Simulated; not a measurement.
The compound is TiTe₂ (space group P-3m1, No. 164), taken as a calculation's input that goes back to an entry of the Crystallography Open Database (an earlier step may have relaxed or displaced it).

```cif
data_structure
_symmetry_space_group_name_H-M 'P-3m1'
_symmetry_Int_Tables_number 164
_cell_length_a 3.7770
_cell_length_b 3.7770
_cell_length_c 6.4980
_cell_angle_alpha 90.000
_cell_angle_beta 90.000
_cell_angle_gamma 120.000
_cell_volume 80.28
loop_
_atom_site_label
_atom_site_type_symbol
_atom_site_symmetry_multiplicity
_atom_site_Wyckoff_symbol
_atom_site_fract_x
_atom_site_fract_y
_atom_site_fract_z
_atom_site_occupancy
Ti1 Ti 1 a 0.00000 0.00000 0.00000 1
Te1 Te 2 d 0.66667 0.33333 0.26280 1
```

Describe how the polyhedra about Ti are linked (bonds: Te–Ti below 3.1 Å).

Ti: TiTe6 octahedron, sharing edges with six neighbours.

They form layers of edge-sharing octahedra parallel to (001).

Centre to centre across a shared edge: 3.78 Å.

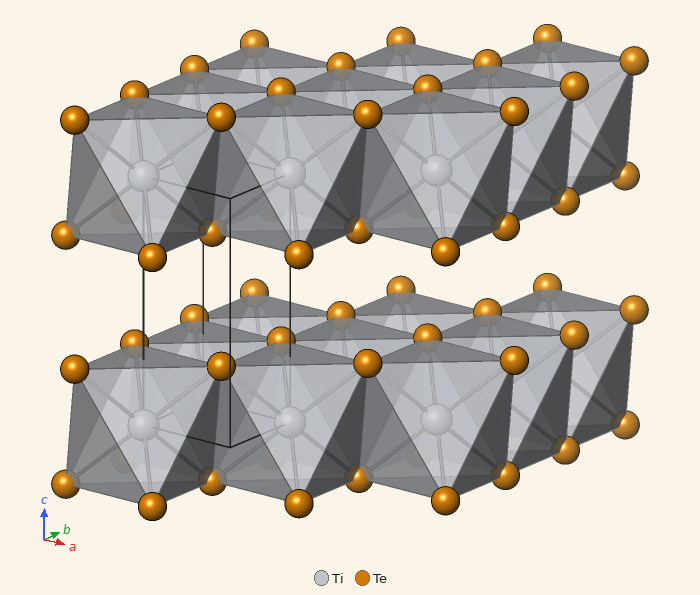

Polyhedra are drawn about Ti (bonds: Te–Ti below 3.1 Å); other atoms are plain spheres.

The PBE+D3(BJ) single point behind this (3 atoms in its input) needed 15 s on one thread (processor not recorded). Command: `dft run input.yaml --threads 1 --pin off --max-ram 1228MiB --backend cpu --events-out ev --progress --plain --runs-dir out`. The program was a development build.
